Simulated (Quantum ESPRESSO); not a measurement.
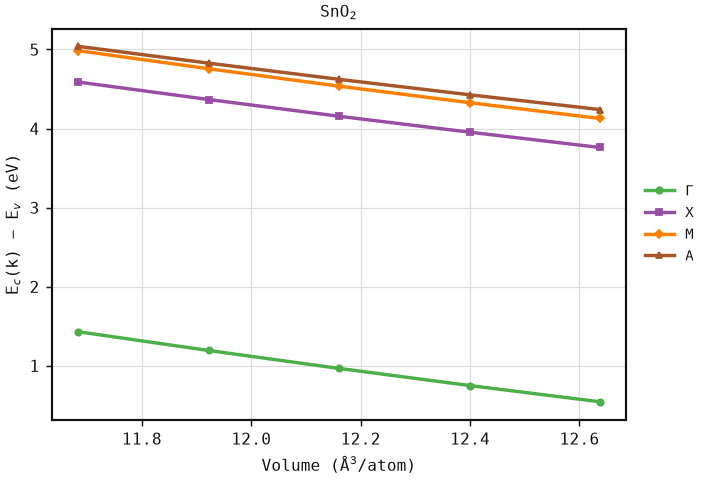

Lowest conduction level at each named k point, counted from the valence-band top at Γ.

System: rutile-type SnO2, space group P4_2/mnm, 6 atoms in the cell. The cell is scaled at fixed shape and fractional positions. At 12.16 Å³/atom, a = 4.769 Å, c = 3.208 Å (tetragonal axes). Quantum ESPRESSO; PBEsol, GBRV 1.5 PBEsol, no spin polarisation, no spin-orbit coupling, 6×6×8 k mesh, 925 eV cutoff.

### How does each level move from 11.68 Å³/atom to 12.64 Å³/atom?

Γ falls by 0.89 eV, X falls by 0.83 eV, M falls by 0.85 eV and A falls by 0.80 eV.

### Which of these conduction levels is lowest, and does that change?

The lowest is the one at Γ, over the whole range, so among these points the gap stays direct.

### What are the deformation potentials dE/d ln V?

Straight lines against ln V have slopes of −11.3 eV at Γ, −10.5 eV at X, −10.9 eV at M and −10.2 eV at A.

The values:
| volume | Γ (eV) | X (eV) | M (eV) | A (eV) | pressure (GPa) |
| --- | --- | --- | --- | --- | --- |
| 11.68 Å³/atom | 1.43 | 4.59 | 4.98 | 5.04 | 9.8 |
| 11.92 Å³/atom | 1.19 | 4.37 | 4.76 | 4.83 | 5.0 |
| 12.16 Å³/atom | 0.97 | 4.16 | 4.54 | 4.62 | 0.8 |
| 12.40 Å³/atom | 0.75 | 3.95 | 4.33 | 4.43 | −3.0 |
| 12.64 Å³/atom | 0.54 | 3.76 | 4.13 | 4.24 | −6.4 |

LDA, GGA and most meta-GGA functionals understate gaps.

Time and hardware: 5 timed runs behind this (PBEsol single point; inputs of 6 atoms) took 77 to 82 s of wall time each (median 78 s), on 2 MPI ranks of Arm Neoverse V1. Launch command: `OMP_NUM_THREADS=1 mpirun -n 2 pw.x -nk 2 -in pw.in > pw.out`. The hosts were shared, so the times are rough. Quantum ESPRESSO was version 7.5.
